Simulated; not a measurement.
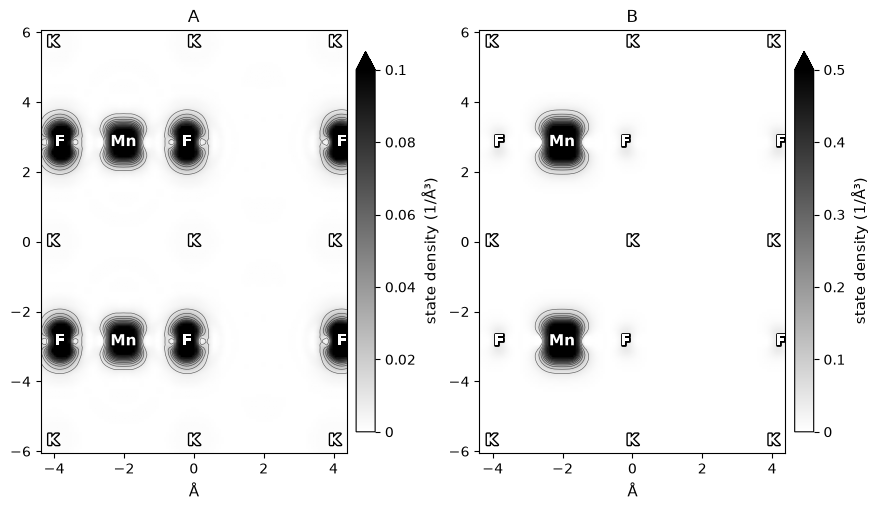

K2MnF6: densities of the states in two energy windows, on the (110) plane of the conventional cell.

Space group Fm-3m; not relaxed (largest force 0.4 eV/Å); the calculation finds a residual pressure of about 4 GPa at this fixed cell; spin-polarised. Net moment 3.0 μB in the 9-atom cell of the calculation; other magnetic orders weren't tried. Effective Hubbard U: 3.9 eV on Mn d. The cell comes from a database of computed structures, not from a measurement.

Computed with DFT PBE+U, scalar-relativistic, plane waves, PAW.

Core electrons are frozen (PAW), so the fields are smoothed inside the atomic spheres.

> The windows, about the valence-band maximum, are −0.6 to 0.0 eV and +4.58 to +4.78 eV. Which panel shows which?

Panel A: −0.6 to 0.0 eV, the top of the valence band, mainly F 2p (90 %) and Mn 3d (10 %).
Panel B: +4.58 to +4.78 eV, a separate group of bands, mainly Mn 3d (85 %) and F 2p (15 %).
The characters are Löwdin shares on a minimal set of atomic orbitals.

Cost: of two timed runs behind this (inputs of 9 atoms), the shorter took 13 s of wall time and the longer 62 s, on 2 threads of Arm Neoverse N1. Launch command: `dft run input.yaml --threads 2 --pin off --max-ram 4096MiB --backend cpu --events-out ev --progress --plain --runs-dir out`. The hosts were shared, and the program was a development build.
